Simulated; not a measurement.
System: MgO, space group P6_3mc (No. 186).

Structure:
```
Mg O
1.0
     3.30779    0.00000    0.00000
    -1.65389    2.86463    0.00000
     0.00000    0.00000    4.98288
Mg O
2 2
Direct
  0.66667 0.33333 0.50216
  0.33333 0.66667 0.00216
  0.66667 0.33333 0.90244
  0.33333 0.66667 0.40244
```

Method: all-electron LAPW DFT, no spin polarisation; energies at scaled volumes of the given cell, shape and fractions fixed, counted from the fit's minimum, third-order Birch-Murnaghan fit. Level: PBEsol.

k mesh 9×9×6; occupations Fermi–Dirac; smearing width 0.05 eV; potentials all electron LAPW, scalar relativistic; program settings basis error eV/atom 0.002.

What does the calculation give for the energy against volume? The volume takes the values 11.10, 11.33, 11.57, 11.80, 12.04, 12.28, 12.51 Å³/atom.

A third-order Birch–Murnaghan fit gives V0 = 11.83 Å³/atom, B0 = 121 GPa and B′ = 4.0. The energy is 19.19 meV/atom at volume 11.10 Å³/atom and 13.43 meV/atom at 12.51 Å³/atom; the lowest computed point is at volume 11.80 Å³/atom (0.02 meV/atom).

```csv
volume (Å³/atom),energy (meV/atom)
11.10,19.19
11.33,8.55
11.57,2.30
11.80,0.02
12.04,1.34
12.28,5.92
12.51,13.43
```

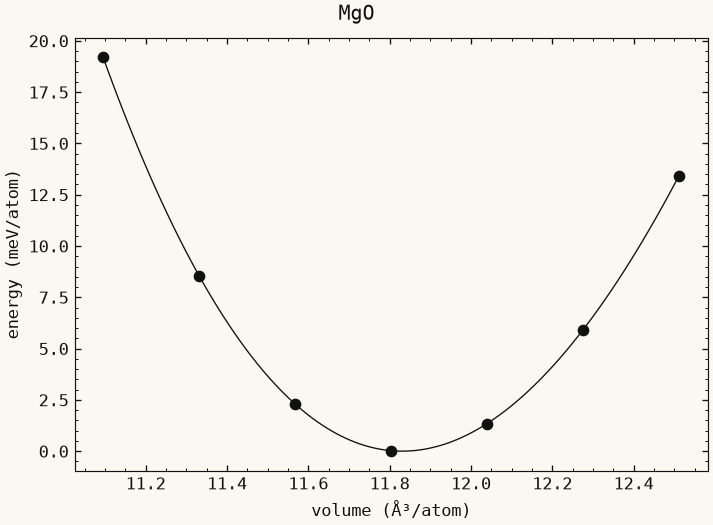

Note: the atomic fractions, and in a volume scan the shape, are frozen while scaling, which makes layered, chain and framework solids too stiff.

Run time: the PBEsol equation of state behind this (4 atoms in its input) took 85 s of wall time on 2 threads of AMD EPYC 7R43 (Zen 3). The host was shared, so the time is rough. The program was a development build.
